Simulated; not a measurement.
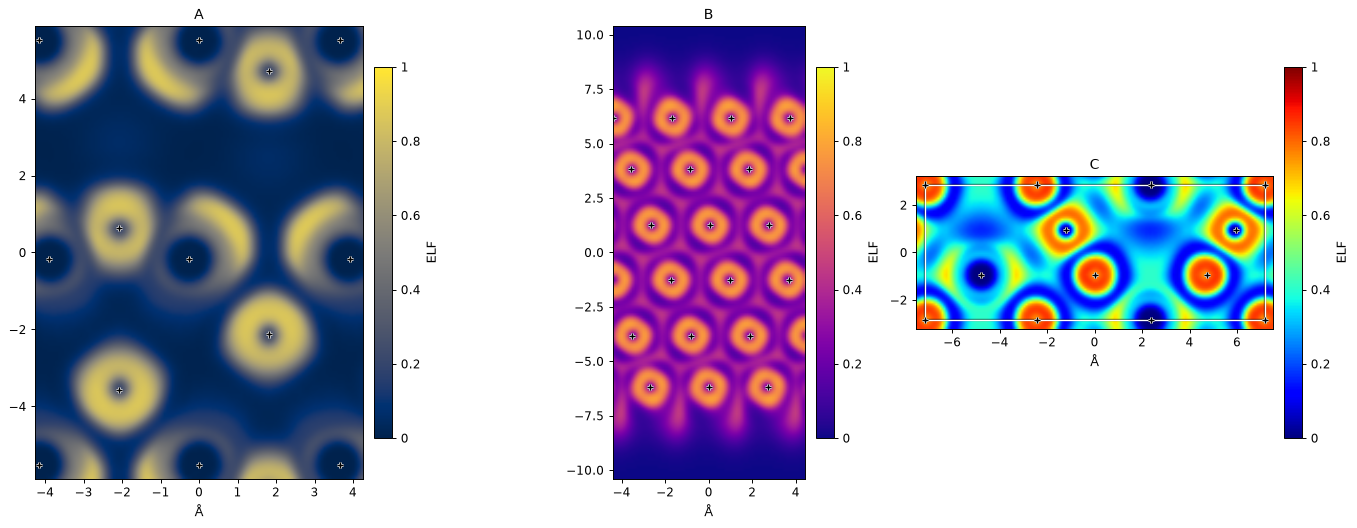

The ELF of 3 systems, each on a plane through atoms (crosses mark nuclei in the plane).

Level of theory: DFT PBEsol, scalar-relativistic, plane waves, PAW.

System 1: Sb2O3, the (11̄0) plane of the calculation cell. Space group Fd-3m.

```cif
data_structure
_symmetry_space_group_name_H-M 'P 1'
_symmetry_Int_Tables_number 1
_cell_length_a 7.8230
_cell_length_b 7.8230
_cell_length_c 7.8230
_cell_angle_alpha 60.000
_cell_angle_beta 60.000
_cell_angle_gamma 60.000
_cell_volume 338.54
loop_
_atom_site_label
_atom_site_type_symbol
_atom_site_fract_x
_atom_site_fract_y
_atom_site_fract_z
_atom_site_occupancy
Sb1 Sb 0.88323 0.88323 0.88323 1
Sb2 Sb 0.89968 0.36677 0.36677 1
Sb3 Sb 0.88323 0.88323 0.35032 1
Sb4 Sb 0.36677 0.89968 0.36677 1
Sb5 Sb 0.35032 0.88323 0.88323 1
Sb6 Sb 0.36677 0.36677 0.36677 1
Sb7 Sb 0.88323 0.35032 0.88323 1
Sb8 Sb 0.36677 0.36677 0.89968 1
O1 O 0.80946 0.19054 0.19054 1
O2 O 0.44054 0.05946 0.44054 1
O3 O 0.19054 0.80946 0.80946 1
O4 O 0.05946 0.44054 0.05946 1
O5 O 0.19054 0.80946 0.19054 1
O6 O 0.44054 0.44054 0.05946 1
O7 O 0.80946 0.19054 0.80946 1
O8 O 0.05946 0.05946 0.44054 1
O9 O 0.44054 0.05946 0.05946 1
O10 O 0.19054 0.19054 0.80946 1
O11 O 0.05946 0.44054 0.44054 1
O12 O 0.80946 0.80946 0.19054 1
```

System 2: Hf2SnC, the (110) plane of the conventional cell. Space group P6₃/mmc; a structure from a database of computed crystals, not necessarily the ambient phase.

```cif
data_structure
_symmetry_space_group_name_H-M 'P 1'
_symmetry_Int_Tables_number 1
_cell_length_a 3.3062
_cell_length_b 3.3062
_cell_length_c 14.3322
_cell_angle_alpha 90.000
_cell_angle_beta 90.000
_cell_angle_gamma 120.000
_cell_volume 135.68
loop_
_atom_site_label
_atom_site_type_symbol
_atom_site_fract_x
_atom_site_fract_y
_atom_site_fract_z
_atom_site_occupancy
Hf1 Hf 0.33333 0.66667 0.08505 1
Hf2 Hf 0.66667 0.33333 0.58505 1
Hf3 Hf 0.66667 0.33333 0.91495 1
Hf4 Hf 0.33333 0.66667 0.41495 1
Sn1 Sn 0.33333 0.66667 0.75000 1
Sn2 Sn 0.66667 0.33333 0.25000 1
C1 C 0.00000 0.00000 0.00000 1
C2 C 0.00000 0.00000 0.50000 1
```

System 3: Mo (slab), the (010) plane of the calculation cell, a cut from vacuum to vacuum. Computed without spin polarisation.

```
CELL_PARAMETERS angstrom
2.71004 0.00000 0.00000
0.00000 4.42548 0.00000
0.00000 0.00000 27.77527
ATOMIC_POSITIONS crystal
Mo 0.31091 0.50000 0.27691
Mo 0.65131 0.00000 0.31523
Mo 0.00869 0.50000 0.36171
Mo 0.33533 0.00000 0.40758
Mo 0.66541 0.50000 0.45472
Mo 0.00000 0.00000 0.50000
Mo 0.33459 0.50000 0.54528
Mo 0.66467 0.00000 0.59242
Mo 0.99131 0.50000 0.63829
Mo 0.34869 0.00000 0.68477
Mo 0.68909 0.50000 0.72309
```

### Match each panel to its system.

Panel A is system 1, Sb2O3: the plane holds Sb and O. Sb–O (2.00 Å): the ELF peaks at about 0.80 in the valence shell of O, 0.6 Å from its nucleus, and is about 0.30 at the midpoint (no shared electron pair shows on this line). Panel B is system 3, Mo: the plane holds Mo. Mo–Mo (2.49 Å): the ELF is about 0.35 at the midpoint. Panel C is system 2, Hf2SnC: the plane holds Hf, Sn and C. Hf–C (2.26 Å): the ELF peaks at about 0.75 in the valence shell of C, 0.7 Å from its nucleus, and is about 0.20 at the midpoint (no shared electron pair shows on this line).

Wall times: PBEsol cell relaxation (20 atoms), 25 s on 8 threads of Arm Neoverse V1; PBEsol single point (8 atoms), 2.2 min on 2 threads of Arm Neoverse V1; PBEsol relaxation (11 atoms), 6.3 min on 2 threads of Intel Xeon Platinum 8488C (Sapphire Rapids). Launch command of the longest: `dft run input.yaml --threads 2 --pin off --max-ram 5120MiB --backend cpu --events-out ev --progress --plain --runs-dir out`. This isn't a like-for-like benchmark. The hosts were shared, and the program was a development build.
